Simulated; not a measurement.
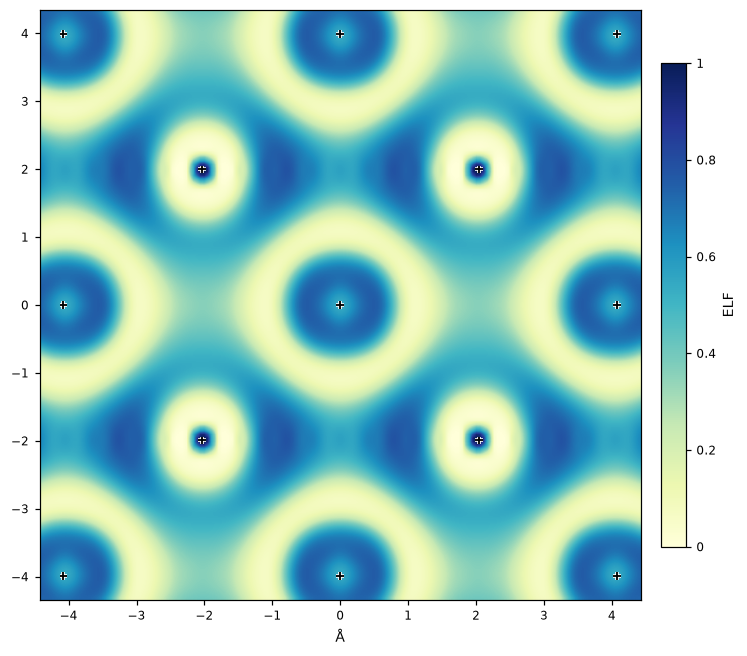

The ELF on a plane through atoms (crosses mark nuclei in the plane).

Theory: DFT PBE, scalar-relativistic, plane waves, PAW.

Candidates:
A. Al, a = 2.85 Å, b = 2.85 Å, c = 9.38 Å, α = 90.00°, β = 90.00°, γ = 120.00°. Space group P6₃/mmc; a cell that goes back to a database of computed crystals (as listed there, or changed since), not necessarily the ambient phase; PAW files of the earlier set (soft_1).
B. TiAl, a = 2.82 Å, b = 2.82 Å, c = 4.08 Å, α = 90.00°, β = 90.00°, γ = 90.00°. Space group P4/mmm; computed without spin polarisation; PAW files of the earlier set (soft_1).
C. TiO2, a = 4.92 Å, b = 4.92 Å, c = 2.78 Å, α = 90.00°, β = 90.00°, γ = 90.00°. Space group P4₂/mnm; a point of a scan over the structure, not its minimum; not relaxed (largest force 0.5 eV/Å); computed pressure about −4 GPa in this cell; computed without spin polarisation; PAW files of the earlier set (soft_1).

Q: Which candidate gave the map?

A: Candidate B: TiAl on the (11̄0) plane of the conventional cell, which holds Ti and Al. Ti–Al (2.85 Å): the ELF is about 0.35 at the midpoint.

Wall times: PBE single point (2 runs, 2 to 6 atoms), 14 to 17 s each on 1 to 2 threads; PBE cell relaxation (4 atoms), 71 s on one thread. They ran on Arm Neoverse N1 or Arm Neoverse V1. This isn't a like-for-like benchmark. The hosts were shared with other jobs. The program was a development build.
